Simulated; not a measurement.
## Ir: single-point calculation (part 2 of 2)

Continued. System: Ir (slab, 16 atoms in the cell). Method: DFT, PBE, plane waves, PAW, Ueff = 5 eV on Ir d, no spin polarisation; cutoff 420 eV, 6×6×1 k-mesh, Gaussian smearing of 0.1 eV. The structure derives from an entry of the Crystallography Open Database.

Geometry of the input (Å; fractional positions):
```
5.4739  0.0000  0.0000
-2.7370  4.7406  0.0000
0.0000  0.0000  23.7042
Ir 0.3333  0.1667  0.3586
Ir 0.3333  0.6667  0.3586
Ir 0.8333  0.1667  0.3586
Ir 0.8333  0.6667  0.3586
Ir 0.6667  0.3333  0.4529
Ir 0.6667  0.8333  0.4529
Ir 0.1667  0.3333  0.4529
Ir 0.1667  0.8333  0.4529
Ir -0.0000  0.5000  0.5456
Ir 0.0000  0.0000  0.5456
Ir 0.5000  0.5000  0.5456
Ir 0.5000  0.0000  0.5456
Ir 0.3333  0.6667  0.6381
Ir 0.3333  0.1667  0.6381
Ir 0.8333  0.6667  0.6381
Ir 0.8333  0.1667  0.6381
```

## The program's output, continued
```
Mixer restart at iter 44: flushing history
SCF iter  45: F=-190959.184982 eV  HF=-190959.185876 eV  |F-HF|=8.94e-4  |Δ(HF+E_count)|=   1.04e-5  Δρ=6.66e-5  dr2=6.16e-4  ethr=2.83e-11  p=0.000 e·Å  D=5.39e-5 V/Å  ΔV_dip=-0.00 eV  dr2_dipole=2.84e-4  V_vac-E_F(+/−)=5.18/5.18 eV  ⟨swp⟩=3.7  Hψ=2402  notcnv=0  κ⁻¹=1.0e0(r=1)
SCF iter  46: F=-190959.185866 eV  HF=-190959.185867 eV  |F-HF|=8.16e-7  |Δ(HF+E_count)|=   9.20e-6  Δρ=4.20e-6  dr2=8.31e-7  ethr=2.83e-11  p=0.001 e·Å  D=1.87e-4 V/Å  ΔV_dip=-0.00 eV  dr2_dipole=3.70e-9  V_vac-E_F(+/−)=5.18/5.19 eV  ⟨swp⟩=3.0  Hψ=2361  notcnv=0  κ⁻¹=2.6e-4(r=2)
SCF iter  47: F=-190959.185866 eV  HF=-190959.185867 eV  |F-HF|=2.16e-7  |Δ(HF+E_count)|=   2.82e-8  Δρ=2.22e-6  dr2=2.21e-7  ethr=2.83e-11  p=0.001 e·Å  D=1.88e-4 V/Å  ΔV_dip=-0.00 eV  dr2_dipole=1.63e-9  V_vac-E_F(+/−)=5.18/5.19 eV  ⟨swp⟩=2.0  Hψ=1532  notcnv=0  κ⁻¹=1.3e-5(r=3)
SCF iter  48: F=-190959.185866 eV  HF=-190959.185867 eV  |F-HF|=2.39e-7  |Δ(HF+E_count)|=   6.64e-9  Δρ=3.04e-6  dr2=2.44e-7  ethr=2.83e-11  p=0.001 e·Å  D=1.91e-4 V/Å  ΔV_dip=-0.00 eV  dr2_dipole=3.54e-9  V_vac-E_F(+/−)=5.18/5.19 eV  ⟨swp⟩=3.0  Hψ=1567  notcnv=0  κ⁻¹=5.3e-6(r=4)
SCF iter  49: F=-190959.185867 eV  HF=-190959.185867 eV  |F-HF|=8.61e-9  |Δ(HF+E_count)|=   1.59e-8  Δρ=5.42e-7  dr2=8.96e-9  ethr=2.83e-11  p=0.001 e·Å  D=1.85e-4 V/Å  ΔV_dip=-0.00 eV  dr2_dipole=1.28e-9  V_vac-E_F(+/−)=5.18/5.19 eV  ⟨swp⟩=8.9  Hψ=4338  notcnv=0
SCF 1 converged in 49 iterations: F = -190959.185867 eV  dr2 = 8.96e-9
  greatest PAW one-centre occupation: 1.000 electrons in one spin orbital (limit 2), on the Ir atom at site 11 (counted from 0), in its partial waves of l = 0
SCF converged after 49 iterations
Stability not checked: this state was not tested for a lower state beside it, because the mixer in use, unlike msr1, does not test its closes by its own steps (another_mixer; see scf.mixing.algorithm and scf.lower_state_search)
an eigenvalue changed by more than its tolerance at an iteration that met the thresholds in force, so the SCF went on 2 times, its first undamped step at iteration 44: the last check found none over its tolerance
Free energy (F): -190959.185867 eV
Harris-Foulkes:  -190959.185867 eV  (|F-HF|=8.61e-9)
Internal energy: -190959.134852 eV  (E = F + TS)
E sigma→0 (E₀):  -190959.160360 eV
Entropy (-TS):   -0.051014 eV (-3.188 meV/atom)
Fermi energy:    6.150311 eV
Dipole field:    D = 0.000213 V/Å  (p = 0.000723 e·Å, saw-weighted, corrected)
Work function:   Φ+ = 5.1809 eV   Φ− = 5.1860 eV
Levels:          The Fermi level and band energies are counted from a zero that moves with the ramp; work functions are not
--- Per-component energies (eV) ---
  E_band       = -6537.016773
  E_kinetic    = 9939.400368
  E_local      = -428416.261542  (includes V_loc(G=0)·N_el)
  E_nonlocal   = 1167.617388
  E_hartree    = 209634.603677
  E_xc         = -4271.766787
  E_vxc        = -4779.711490  (∫ρ·V_xc dr)
  E_hubbard    = -3.584730  (on-site DFT+U / exact-exchange correction)
  E_vhub       = -7.169409  (the Hubbard potential's part of the band-sum identity)
  E_paw        = -147574.377172  (= ΣΔE_a)
  E_vpaw       = -3710.083953  (= ΣTr[D̂ρ^β])
  E_aug_tail   = 0.000882  (compensation charges beyond the density's cutoff)
  E_efield     = 0.000000  (sawtooth field / dipole correction)
  E_vefield    = -0.000606  (∫n·V_field dr)
  E_ewald      = 168565.233064
  E_smearing   = -0.051014  (= −TS)
  E_closure    = -0.000000  (closes the sum)
  Σ components = -190959.185867   (vs F -190959.185867, Δ=0.00e0)
DFT+U double counting: amf (around mean field; hamiltonian.hubbard.double_counting)
--- Forces (eV/Å), atoms counted from 1 ---
  atom   1  Ir     0.00000000    -0.00000000     0.14031067
  atom   2  Ir     0.00000000    -0.00000000     0.14031067
  atom   3  Ir     0.00000000    -0.00000000     0.14031067
  atom   4  Ir     0.00000000    -0.00000000     0.14031067
  atom   5  Ir     0.00000000    -0.00000000    -0.02252448
  atom   6  Ir    -0.00000000    -0.00000000    -0.02252448
  atom   7  Ir     0.00000000    -0.00000000    -0.02252448
  atom   8  Ir     0.00000000    -0.00000000    -0.02252448
  atom   9  Ir     0.00000000     0.00000000    -0.39825006
  atom  10  Ir     0.00000000     0.00000000    -0.39825006
  atom  11  Ir     0.00000000    -0.00000000    -0.39825006
  atom  12  Ir     0.00000000    -0.00000000    -0.39825006
  atom  13  Ir    -0.00000000     0.00000000     0.28045496
  atom  14  Ir     0.00000000     0.00000000     0.28045496
  atom  15  Ir     0.00000000     0.00000000     0.28045496
  atom  16  Ir     0.00000000     0.00000000     0.28045496
  max |Σ_I F_I| component: 3.56e-5 eV/Å
--- Band table (eV; the first three rows and the last of 7) ---
  k-point 0: bands = ["-86.6291", "-86.5855", "-86.5855", "-86.5855", "-86.5664", "-86.5337", "-86.5337", "-86.5337", "-86.0427", "-86.0041", "-86.0041", "-86.0041", "-85.9753", "-85.9367", "-85.9367", "-85.9367", "-43.7972", "-43.7972", "-43.7972", "-43.7820", "-43.7498", "-43.7498", "-43.7498", "-43.5173", "-43.5173", "-43.5173", "-43.4107", "-43.4107", "-43.4107", "-43.3997", "-43.3560", "-43.3560", "-43.3560", "-43.2480", "-43.2480", "-43.2480", "-43.2034", "-43.2034", "-43.1871", "-43.1871",
      "-43.1871", "-43.1276", "-43.1276", "-43.1276", "-43.1258", "-43.1258", "-42.8151", "-42.8151", "-42.8151", "-42.7645", "-42.7467", "-42.7467", "-42.7467", "-42.7246", "-42.7246", "-42.7246", "-42.6978", "-42.6839", "-42.6839", "-42.6556", "-42.6556", "-42.6556", "-42.6148", "-42.6148", "-4.0938", "-2.5836", "-1.5638", "-1.5638", "-1.5638", "-1.2490", "-1.1625", "-1.0097", "-1.0097", "-1.0097", "-0.2433", "-0.2433", "-0.2433", "-0.2158", "-0.2158", "-0.2158",
      "0.2802", "0.2802", "0.2802", "0.8013", "0.8013", "0.8013", "1.6184", "1.6184", "1.6184", "2.1570", "2.1570", "2.1570", "2.2807", "2.2807", "2.5742", "2.5742", "2.5742", "2.6324", "2.8452", "2.8452", "2.8839", "3.4007", "3.4007", "3.6549", "3.6860", "3.6860", "3.6860", "3.7099", "3.7099", "3.7650", "3.7650", "3.7650", "4.2284", "4.2284", "4.2284", "4.7149", "4.7149", "5.0139", "5.0139", "5.2547",
      "5.2547", "5.2547", "5.5621", "5.9483", "5.9483", "6.0002", "6.0002", "6.0002", "6.3657", "6.3657", "6.3657", "6.4258", "6.4461", "6.4461", "6.4461", "6.9674", "6.9674", "7.1150", "7.1150", "7.1150", "7.5680", "7.5680", "7.5680", "7.5943", "7.5943", "7.5943", "8.0425", "8.0425", "8.0425", "8.1432", "8.1432", "8.1432", "8.8949", "8.8949", "8.8949", "9.5313", "9.5313", "9.5313", "9.9623", "9.9623",
      "9.9623", "11.0859", "11.1706", "12.1455"]
  k-point 1: bands = ["-86.6262", "-86.5886", "-86.5855", "-86.5855", "-86.5643", "-86.5359", "-86.5336", "-86.5336", "-86.0404", "-86.0070", "-86.0043", "-86.0043", "-85.9730", "-85.9396", "-85.9369", "-85.9369", "-43.7774", "-43.7774", "-43.7711", "-43.7628", "-43.7327", "-43.7327", "-43.7253", "-43.5213", "-43.5138", "-43.5138", "-43.4215", "-43.4215", "-43.4056", "-43.3972", "-43.3607", "-43.3607", "-43.3461", "-43.2711", "-43.2711", "-43.2397", "-43.2348", "-43.2139", "-43.1702", "-43.1702",
      "-43.1648", "-43.1582", "-43.1339", "-43.1103", "-43.1103", "-43.0965", "-42.8350", "-42.8350", "-42.8064", "-42.7667", "-42.7667", "-42.7608", "-42.7379", "-42.7268", "-42.7240", "-42.7240", "-42.7201", "-42.6949", "-42.6928", "-42.6583", "-42.6552", "-42.6552", "-42.6510", "-42.6237", "-3.8330", "-2.3330", "-1.4540", "-1.3729", "-1.3729", "-1.0309", "-0.9938", "-0.9082", "-0.8196", "-0.8196", "-0.2098", "-0.1117", "-0.1117", "-0.0728", "-0.0396", "-0.0396",
      "0.3657", "0.5078", "0.5078", "0.9185", "0.9452", "0.9452", "1.5145", "1.5145", "1.6944", "2.0498", "2.2629", "2.2629", "2.2769", "2.4267", "2.4741", "2.5071", "2.5674", "2.5674", "2.6517", "2.9117", "3.0325", "3.3016", "3.3486", "3.3631", "3.3631", "3.4605", "3.5100", "3.5490", "3.5490", "3.6916", "3.8029", "3.9092", "3.9671", "4.1139", "4.1139", "4.4606", "4.6119", "4.7504", "5.0236", "5.0236",
      "5.0430", "5.1056", "5.2116", "5.5791", "5.5825", "5.5825", "5.6834", "5.6834", "5.7168", "5.8797", "5.9562", "6.1112", "6.1112", "6.2230", "6.7758", "6.7950", "6.7950", "6.9216", "6.9364", "6.9925", "7.1244", "7.1244", "7.2915", "7.3281", "7.3281", "7.5377", "7.6510", "7.7156", "7.7156", "7.8152", "8.2092", "8.3742", "8.5178", "8.5178", "9.3153", "9.3153", "9.7549", "9.7549", "10.8493", "11.0912",
      "11.0912", "11.2897", "11.3508", "12.3476"]
  k-point 2: bands = ["-86.6185", "-86.5968", "-86.5856", "-86.5856", "-86.5584", "-86.5421", "-86.5334", "-86.5334", "-86.0338", "-86.0147", "-86.0047", "-86.0047", "-85.9664", "-85.9473", "-85.9373", "-85.9373", "-43.7417", "-43.7292", "-43.7292", "-43.6961", "-43.6927", "-43.6927", "-43.6600", "-43.5188", "-43.5188", "-43.5014", "-43.4434", "-43.4434", "-43.4400", "-43.3686", "-43.3673", "-43.3673", "-43.3210", "-43.3210", "-43.3187", "-43.3072", "-43.2627", "-43.2425", "-43.2172", "-43.1560",
      "-43.1295", "-43.1295", "-43.0734", "-43.0676", "-43.0676", "-43.0086", "-42.8829", "-42.8829", "-42.8195", "-42.8150", "-42.8150", "-42.7825", "-42.7530", "-42.7480", "-42.7326", "-42.7230", "-42.7230", "-42.7169", "-42.7139", "-42.6860", "-42.6656", "-42.6545", "-42.6545", "-42.6479", "-3.1113", "-1.6810", "-1.4250", "-1.0468", "-0.8700", "-0.8700", "-0.3955", "-0.3474", "-0.3474", "-0.2301", "-0.1393", "0.1016", "0.1016", "0.2861", "0.4188", "0.4188",
      "0.5973", "1.0686", "1.0686", "1.2222", "1.2441", "1.2441", "1.4152", "1.4152", "1.5330", "1.8425", "1.8948", "2.1125", "2.3461", "2.3461", "2.5219", "2.5977", "2.5977", "2.6243", "2.7716", "2.8129", "2.8129", "2.8697", "2.9788", "2.9997", "3.1514", "3.1514", "3.2750", "3.2901", "3.4082", "3.5162", "3.7123", "3.7434", "3.7434", "3.8125", "3.8670", "4.1949", "4.1949", "4.2010", "4.3257", "4.4043",
      "4.4435", "4.4916", "4.4916", "4.7668", "4.8470", "4.8470", "4.9185", "5.0636", "5.0832", "5.3287", "5.3287", "5.7952", "5.8198", "5.9693", "5.9955", "5.9955", "6.0355", "6.0568", "6.3471", "6.5466", "6.7382", "6.7657", "6.7657", "7.0572", "7.1968", "7.1968", "7.3461", "7.6637", "7.6800", "7.6800", "8.0806", "9.0696", "9.0696", "9.5949", "9.5949", "9.7615", "10.0697", "10.4485", "10.4485", "11.8653",
      "11.9061", "12.1756", "12.1756", "12.4175"]
  k-point 6: bands = ["-86.6023", "-86.6023", "-86.6023", "-86.5798", "-86.5462", "-86.5462", "-86.5462", "-86.5286", "-86.0197", "-86.0197", "-86.0197", "-86.0001", "-85.9524", "-85.9524", "-85.9524", "-85.9327", "-43.6893", "-43.6893", "-43.6893", "-43.6471", "-43.6382", "-43.6315", "-43.5680", "-43.5680", "-43.5680", "-43.4971", "-43.4629", "-43.4629", "-43.4629", "-43.4171", "-43.3877", "-43.3448", "-43.3448", "-43.3448", "-43.3083", "-43.3083", "-43.3083", "-43.2362", "-43.2362", "-43.2362",
      "-43.0605", "-43.0381", "-42.9924", "-42.9875", "-42.9875", "-42.9875", "-42.9755", "-42.9214", "-42.9214", "-42.9214", "-42.7921", "-42.7921", "-42.7921", "-42.7359", "-42.7359", "-42.7359", "-42.7231", "-42.7231", "-42.7231", "-42.7178", "-42.6702", "-42.6702", "-42.6702", "-42.6486", "-1.5597", "-1.5597", "-1.5597", "-0.5717", "-0.5717", "-0.5717", "0.0336", "0.0867", "0.0867", "0.0867", "0.1717", "0.2761", "0.7940", "0.7940", "0.7940", "0.8165",
      "0.8347", "1.2371", "1.2371", "1.2371", "1.5253", "1.5253", "1.5253", "1.5418", "1.6237", "1.6237", "1.6237", "1.8641", "2.0556", "2.0556", "2.0556", "2.3692", "2.3692", "2.3692", "2.4699", "2.4699", "2.4699", "2.5191", "2.5215", "2.6998", "2.6998", "2.6998", "3.1190", "3.1997", "3.2774", "3.2774", "3.2774", "3.4466", "3.4466", "3.4466", "3.5117", "3.5633", "4.0640", "4.1057", "4.1057", "4.1057",
      "4.4483", "4.4483", "4.4483", "4.5011", "4.5389", "4.5389", "4.5389", "4.5454", "5.0925", "5.0925", "5.0925", "5.9554", "5.9554", "5.9554", "6.0384", "6.0384", "6.0384", "6.3936", "6.3936", "6.3936", "6.5536", "6.5939", "6.5939", "6.5939", "6.8890", "6.8895", "6.9972", "7.0232", "7.0232", "7.0232", "7.6902", "7.6902", "7.6902", "9.7520", "9.7520", "9.7520", "11.6919", "11.8139", "11.8186", "11.9913",
      "11.9913", "11.9913", "12.5544", "13.1249"]
Occupation matrices written to [file]
```

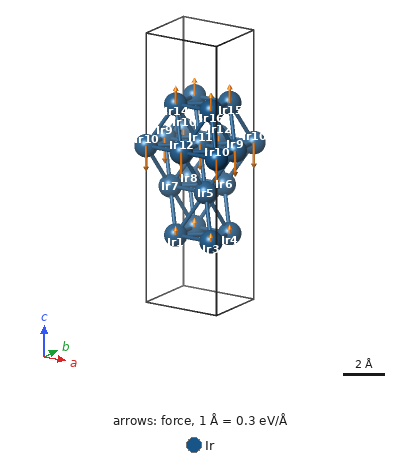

Figure 1. Forces on the atoms as orange arrows (ball-and-stick view of the cell of the calculation, with the vacuum cut short, seen slightly off an axis; atoms are numbered from 1 in the order of the input); the smallest are left out. The largest act on Ir9, Ir10, Ir11, Ir12 (0.40 eV/Å); Ir13, Ir14, Ir15, Ir16 (0.28 eV/Å); Ir1, Ir2, Ir3, Ir4 (0.14 eV/Å). The geometry is not a stationary point of this energy.

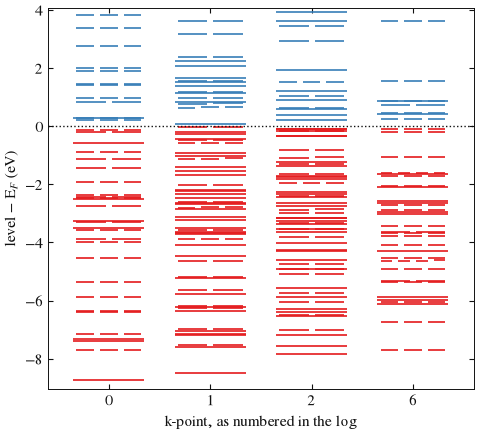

Figure 2. Kohn–Sham levels near the Fermi level (dotted) at the few k-points that the log prints; levels within 0.02 eV of each other stand side by side. The system is metallic on the full mesh.

## Key numbers

- outcome: converged
- electrons treated: 272
- free energy: −190959.1859 eV
- Fermi energy: 6.150 eV
- gap on the k-point mesh: none (metallic)
- largest force (length of the vector): 0.398 eV/Å
- hardware: 4 threads of Intel Xeon @ 2.50GHz (Skylake/Cascade Lake), 64 GiB of memory available, shared host
- wall time: 61 s (CPU time 4 min)
- peak memory: 2.4 GiB

## Notes

Settings noted for this run: scf.mixing.preconditioner set to kerker_dos; scf.algorithm set to density_mixing; hamiltonian.hubbard set to {"sites": [{"species": "Ir", "l": "d", "u_eff": 5.0}], "double_counting": "amf"}. Spin–orbit coupling is left out, which matters for Ir.
